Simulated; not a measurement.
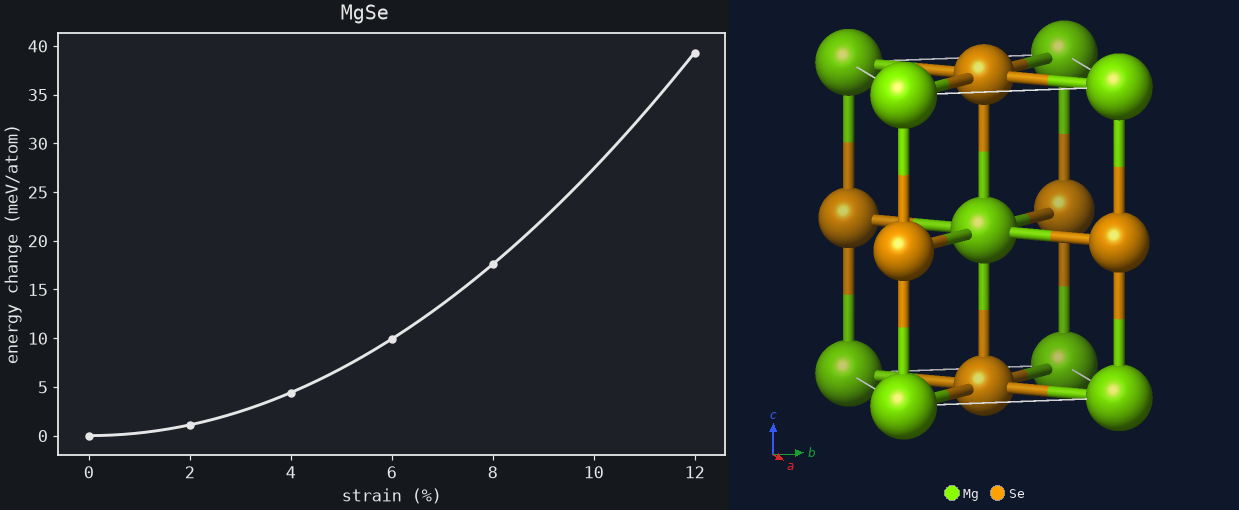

Plotted: energy change against strain for MgSe, space group Fm-3m (No. 225). The cell is drawn beside the plot.

Starting cell:
```
CELL_PARAMETERS angstrom
2.75434 2.75434 0.00000
-2.75434 2.75434 0.00000
0.00000 0.00000 5.50868
ATOMIC_POSITIONS crystal
Mg 0.00000 0.00000 0.00000
Mg 0.50000 0.50000 0.50000
Se 0.50000 0.50000 0.00000
Se 0.00000 0.00000 0.50000
```

Computed with an electronic-structure code: energy, stress and cell of a relaxed crystal along a series of strains, atoms and what the cell freedom names relaxed within the symmetry; stress is positive in compression; plane waves with PAW datasets, Γ-centred k mesh; energies extrapolated to zero smearing. Level: PBE, no spin polarisation.

- wave cutoff: 420 eV
- k mesh: 8×8×6
- occupations: Gaussian
- smearing width: 0.02 eV
- strain kind: shear ca
- cell freedom: cell held, c moved along a by strain times its height

From this curve and the settings, what does the calculation give for the c/a, stress xx and stress zz at the same points?

The c/a rises from 1.4142 at strain 0 % to 1.4244 at 12 %. The stress xx falls from −0.01 GPa at strain 0 % to −0.27 GPa at 12 %. The stress zz rises from −0.02 GPa at strain 0 % to 0.65 GPa at 12 %.

```json
{"strain (%)": "0", "c/a": "1.4142", "stress xx (GPa)": "-0.01", "stress zz (GPa)": "-0.02"}
{"strain (%)": "2", "c/a": "1.4145", "stress xx (GPa)": "-0.02", "stress zz (GPa)": "0.00"}
{"strain (%)": "4", "c/a": "1.4153", "stress xx (GPa)": "-0.04", "stress zz (GPa)": "0.05"}
{"strain (%)": "6", "c/a": "1.4168", "stress xx (GPa)": "-0.08", "stress zz (GPa)": "0.15"}
{"strain (%)": "8", "c/a": "1.4187", "stress xx (GPa)": "-0.13", "stress zz (GPa)": "0.28"}
{"strain (%)": "12", "c/a": "1.4244", "stress xx (GPa)": "-0.27", "stress zz (GPa)": "0.65"}
```

Cost: 6 timed runs behind this (PBE single point; inputs of 4 atoms) took 14 to 74 s of wall time each (median 52 s), on one thread of Arm Neoverse N1 (where recorded). Launch command: `dft run input.yaml --threads 1 --pin off --max-ram 1331MiB --backend cpu --events-out ev --progress --plain --runs-dir out`. Some hosts were shared, and the program was a development build.
